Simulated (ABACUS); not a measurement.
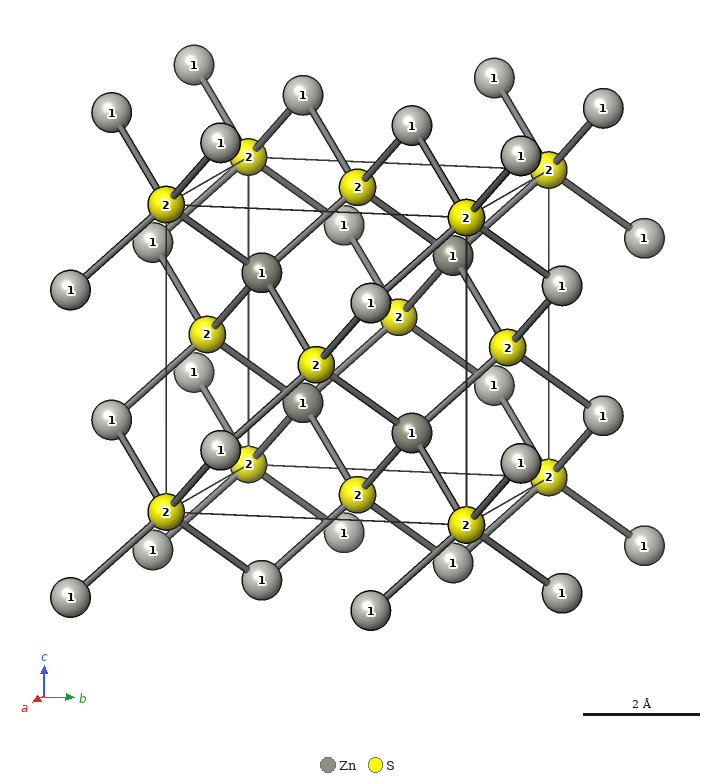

Fig. 1: The structure as given in the input (ball-and-stick view of the cell 4 times as large as that of the calculation, set on its symmetry axes, seen slightly off an axis; neighbours outside the cell are drawn fainter; atoms are numbered from 1 in the order of the input).

**Electronic-structure run of ZnS (part 1 of 2)**

System: ZnS (F-43m, 2 atoms in the cell).
Method: Kohn-Sham DFT of a periodic cell, HCTH407, SPMS ONCV 1.0 PBE, no spin polarisation (ABACUS 3.10.1).

The structure derives from an entry of the Crystallography Open Database.

The input
```
INPUT_PARAMETERS
suffix              ZnS
calculation         scf
basis_type          pw
pseudo_dir          ./
symmetry            1
dft_functional      GGA_XC_HCTH_407
ecutwfc             84
pseudo_rcut         7
nspin               1
nbands              23
ks_solver           dav
smearing_method     fd
smearing_sigma      0.00367493
scf_thr             1e-08
scf_nmax            100
mixing_type         broyden
mixing_beta         0.7
cal_force           1
cal_stress          1
out_chg             1
out_pot             2
out_elf             1
```

File STRU
```
ATOMIC_SPECIES
Zn 65.3800 30_Zn_20_1.9_2.3_pbe_n_v1.0.upf
S 32.0600 16_S_6_1.8_1.9_pbe_n_v1.0.upf

LATTICE_CONSTANT
1.8897261246

LATTICE_VECTORS
0.0000000000 2.7020000000 2.7020000000
2.7020000000 0.0000000000 2.7020000000
2.7020000000 2.7020000000 0.0000000000

ATOMIC_POSITIONS
Direct

Zn
0.0
1
0.7500000000 0.7500000000 0.7500000000 1 1 1

S
0.0
1
0.0000000000 0.0000000000 0.0000000000 1 1 1
```

File KPT
```
K_POINTS
0
Gamma
7 7 7 0 0 0
```

Hardware: 4 threads of Intel Xeon (Sapphire Rapids), 192 GiB of memory available, shared host.

Launched with:
```bash
OMP_NUM_THREADS=1 mpirun -np 4 abacus > log
```

Output
```
ABACUS v3.10.1

               Atomic-orbital Based Ab-initio Computation at UStc

 ------------------------------------------------------------------------------------

 READING GENERAL INFORMATION
                           global_out_dir = OUT.ZnS/
                           global_in_card = INPUT
                               pseudo_dir = ./
                              orbital_dir =
                                    DSIZE = 4
                                    GSIZE = 1

 READING UNITCELL INFORMATION
                                    ntype = 2
                  lattice constant (Bohr) = 1.88973
              lattice constant (Angstrom) = 1

 READING ATOM TYPE 1
                               atom label = Zn
                      L=0, number of zeta = 1
                      L=1, number of zeta = 1
                      L=2, number of zeta = 1
             number of atom for this type = 1

 READING ATOM TYPE 2
                               atom label = S
                      L=0, number of zeta = 1
                      L=1, number of zeta = 1
                      L=2, number of zeta = 1
             number of atom for this type = 1

                        TOTAL ATOM NUMBER = 2
DIRECT COORDINATES
    atom                   x                   y                   z     mag                  vx                  vy                  vz
taud_Zn1            0.7500000000        0.7500000000        0.7500000000  0.0000        0.0000000000        0.0000000000        0.0000000000
taud_S1            0.0000000000        0.0000000000        0.0000000000  0.0000        0.0000000000        0.0000000000        0.0000000000

                          Volume (Bohr^3) = 266.246
                             Volume (A^3) = 39.4535

 Lattice vectors: (Cartesian coordinate: in unit of a_0)
                   +0              +2.702              +2.702
               +2.702                  +0              +2.702
               +2.702              +2.702                  +0
 Reciprocal vectors: (Cartesian coordinate: in unit of 2 pi/a_0)
            -0.185048           +0.185048           +0.185048
            +0.185048           -0.185048           +0.185048
            +0.185048           +0.185048           -0.185048
 The esolver type has been set to : ksdft_pw

                PAO radial cut off (Bohr) = 7

 Read in pseudopotential file is 30_Zn_20_1.9_2.3_pbe_n_v1.0.upf
                     pseudopotential type = NC
          exchange-correlation functional = PBE
                 nonlocal core correction = 1
                        valence electrons = 20
                                     lmax = 2
                           number of zeta = 4
                     number of projectors = 6
                           L of projector = 0
                           L of projector = 0
                           L of projector = 1
                           L of projector = 1
                           L of projector = 2
                           L of projector = 2
 XC functional updated to : GGA_XC_HCTH_407
          exchange-correlation functional = GGA_XC_HCTH_407
                PAO radial cut off (Bohr) = 7

 Read in pseudopotential file is 16_S_6_1.8_1.9_pbe_n_v1.0.upf
                     pseudopotential type = NC
          exchange-correlation functional = PBE
                 nonlocal core correction = 1
                        valence electrons = 6
                                     lmax = 2
                           number of zeta = 2
                     number of projectors = 6
                           L of projector = 0
                           L of projector = 0
                           L of projector = 1
                           L of projector = 1
                           L of projector = 2
                           L of projector = 2
 XC functional updated to : GGA_XC_HCTH_407
          exchange-correlation functional = GGA_XC_HCTH_407
     initial pseudo atomic orbital number = 14

 SETUP THE ELECTRONS NUMBER
            electron number of element Zn = 20
      total electron number of element Zn = 20
             electron number of element S = 6
       total electron number of element S = 6
            AUTOSET number of electrons:  = 26
                           occupied bands = 13
                                   NBANDS = 23
                                   NLOCAL = 18

%%%%%%%%%%%%%%%%%%%%%%%%%%%%%%%%%%%%%%%%%%%%%%%%%%%%%%%%%%%%%%%%%%%%%%%%%%%%%%%%%%%%%%%%%%%%%%%%%%%%%%%%%%
 Warning: the number of valence electrons in pseudopotential > 12 for Zn: [Ar] 3d10 4s2
 Pseudopotentials with additional electrons can yield (more) accurate outcomes, but may be less efficient.
 If you're confident that your chosen pseudopotential is appropriate, you can safely ignore this warning.
%%%%%%%%%%%%%%%%%%%%%%%%%%%%%%%%%%%%%%%%%%%%%%%%%%%%%%%%%%%%%%%%%%%%%%%%%%%%%%%%%%%%%%%%%%%%%%%%%%%%%%%%%%

 SETUP THE PLANE WAVE BASIS
 energy cutoff for charge/potential (unit:Ry) = 336
            fft grid for charge/potential = [ 45, 45, 45 ]
                        fft grid division = [ 1, 1, 1 ]
        big fft grid for charge/potential = [ 45, 45, 45 ]
                                     nbxx = 24300
                                     nrxx = 24300

 SETUP PLANE WAVES FOR CHARGE/POTENTIAL
                    number of plane waves = 27581
                         number of sticks = 1201

 PARALLEL PW FOR CHARGE/POTENTIAL
     PROC   COLUMNS(POT)             PW
        1            300           6895
        2            300           6895
        3            300           6895
        4            301           6896
 --------------- sum -------------------
        4           1201          27581
                            number of |g| = 295
                                  max |g| = 30.2706
                                  min |g| = 0.102728

----------- Double Check Mixing Parameters Begin ------------
mixing_type: broyden
mixing_beta: 0.7
mixing_gg0: 1
mixing_gg0_min: 0.1
mixing_ndim: 8
----------- Double Check Mixing Parameters End ------------

 LATTICE VECTORS: (CARTESIAN COORDINATE: IN UNIT OF A0)
                   +0              +2.702              +2.702
               +2.702                  +0              +2.702
               +2.702              +2.702                  +0
                       right hand lattice = 1
                                   NORM_A = 3.82121
                                   NORM_B = 3.82121
                                   NORM_C = 3.82121
                           ALPHA (DEGREE) = 60
                           BETA  (DEGREE) = 60
                           GAMMA (DEGREE) = 60

 The lattice vectors have been changed (STRU_SIMPLE.cif)

(for optimal symmetric configuration:)
                             BRAVAIS TYPE = 3
                     BRAVAIS LATTICE NAME = 03. Cubic F (face-centered)
                                    ibrav = 3
                                    IBRAV = 3
                                  BRAVAIS = FACE CENTERED CUBIC
                       LATTICE CONSTANT A = 5.404
Original cell was already a primitive cell.
                        ROTATION MATRICES = 48
              PURE POINT GROUP OPERATIONS = 24
                   SPACE GROUP OPERATIONS = 24
                                       C2 = 3
                                       C3 = 8
                                       C4 = 0
                                       C6 = 0
                                       S1 = 6
                                       S3 = 0
                                       S4 = 6
                                       S6 = 0
                              POINT GROUP = T_d
                                       C2 = 3
                                       C3 = 8
                                       C4 = 0
                                       C6 = 0
                                       S1 = 6
                                       S3 = 0
                                       S4 = 6
                                       S6 = 0
               POINT GROUP IN SPACE GROUP = T_d

 SETUP K-POINTS
                                    nspin = 1
                   Input type of k points = Monkhorst-Pack(Gamma)
                                   nkstot = 343
                       right hand lattice = 1
(for reciprocal lattice: )
                             BRAVAIS TYPE = 2
                     BRAVAIS LATTICE NAME = 02. Cubic I (body-centered)
                                    ibrav = 2
                       right hand lattice = 1
(for k-lattice: )
                             BRAVAIS TYPE = 2
                     BRAVAIS LATTICE NAME = 02. Cubic I (body-centered)
                                    ibrav = 2
                       right hand lattice = 1
                        ROTATION MATRICES = 48
                               nkstot_ibz = 20
K-POINTS REDUCTION ACCORDING TO SYMMETRY
     IBZ    DIRECT_X    DIRECT_Y    DIRECT_Z  WEIGHT  ibz2bz
       1  0.00000000  0.00000000  0.00000000  0.0029       0
       2  0.14285714  0.14285714  0.14285714  0.0233       1
       3  0.28571429  0.28571429  0.28571429  0.0233       2
       4  0.42857143  0.42857143  0.42857143  0.0233       3
       5  0.14285714  0.14285714  0.00000000  0.0175       8
       6  0.28571429  0.14285714  0.28571429  0.0700       9
       7  0.42857143  0.28571429  0.42857143  0.0700      10
       8 -0.42857143  0.42857143  0.42857143  0.0700      11
       9  0.42857143  0.28571429  0.28571429  0.0700      12
      10  0.28571429  0.14285714  0.14285714  0.0350      13
      11  0.28571429  0.28571429  0.00000000  0.0175      16
      12  0.42857143  0.42857143  0.14285714  0.0700      17
      13 -0.28571429  0.42857143  0.42857143  0.0700      18
      14 -0.42857143  0.28571429  0.28571429  0.0350      19
      15  0.42857143  0.42857143  0.00000000  0.0175      24
      16 -0.14285714  0.42857143  0.42857143  0.0350      25
      17  0.42857143  0.28571429  0.14285714  0.0700      66
      18 -0.42857143  0.42857143  0.28571429  0.1399      67
      19 -0.42857143  0.42857143  0.14285714  0.0700      74
      20 -0.28571429  0.42857143  0.28571429  0.0700      75

                               nkstot now = 20
[... K-POINTS DIRECT COORDINATES: 20 rows ...]

           k-point number in this process = 20
       minimum distributed K point number = 20
[... stars of the k points ...]

[... K-POINTS CARTESIAN COORDINATES: 20 rows ...]

[... K-POINTS DIRECT COORDINATES: 20 rows ...]

 SETUP PLANE WAVES FOR WAVE FUNCTIONS
     energy cutoff for wavefunc (unit:Ry) = 84
              fft grid for wave functions = [ 45, 45, 45 ]
                    number of plane waves = 4573
                         number of sticks = 361

 PARALLEL PW FOR WAVE FUNCTIONS
     PROC   COLUMNS(POT)             PW
        1             91           1145
        2             90           1142
        3             90           1142
        4             90           1144
 --------------- sum -------------------
        4            361           4573

 SETUP NONLOCAL PSEUDOPOTENTIALS IN PLANE WAVE BASIS
 Zn non-local projectors:
 projector 1 L=0
 projector 2 L=0
 projector 3 L=1
 projector 4 L=1
 projector 5 L=2
 projector 6 L=2
 S non-local projectors:
 projector 1 L=0
 projector 2 L=0
 projector 3 L=1
 projector 4 L=1
 projector 5 L=2
 projector 6 L=2
      TOTAL NUMBER OF NONLOCAL PROJECTORS = 36

 Init Non-Local PseudoPotential table :
 Init Non-Local-Pseudopotential done.

                                     npwx = 874

 Make real space PAO into reciprocal space.
       max mesh points in Pseudopotential = 701
     dq(describe PAO in reciprocal space) = 0.01
                                    max q = 1104

 number of pseudo atomic orbitals for Zn is 4
WARNING: norm of atomic wavefunction # 3 of atomic type Zn is 0.999997, renormalized
WARNING: norm of atomic wavefunction # 4 of atomic type Zn is 0.998385, renormalized

 number of pseudo atomic orbitals for S is 2
WARNING: norm of atomic wavefunction # 1 of atomic type S is 0.999996, renormalized
WARNING: norm of atomic wavefunction # 2 of atomic type S is 0.999693, renormalized

 -------------------------------------------
 SELF-CONSISTENT
 -------------------------------------------
                                 init_chg = atomic

 PW ALGORITHM --------------- ION=   1  ELEC=   1--------------------------------
 Notice: Threshold on eigenvalues was too large.
 hsover_error=0.26 > DRHO=0.120271
 Origin diag ethr = 0.01
 New diag ethr = 0.000462582

 Density error is 0.121516002084
                          Error Threshold = 0.00046258152129
----------------------------------------------------------
     Energy           Rydberg                 eV
```
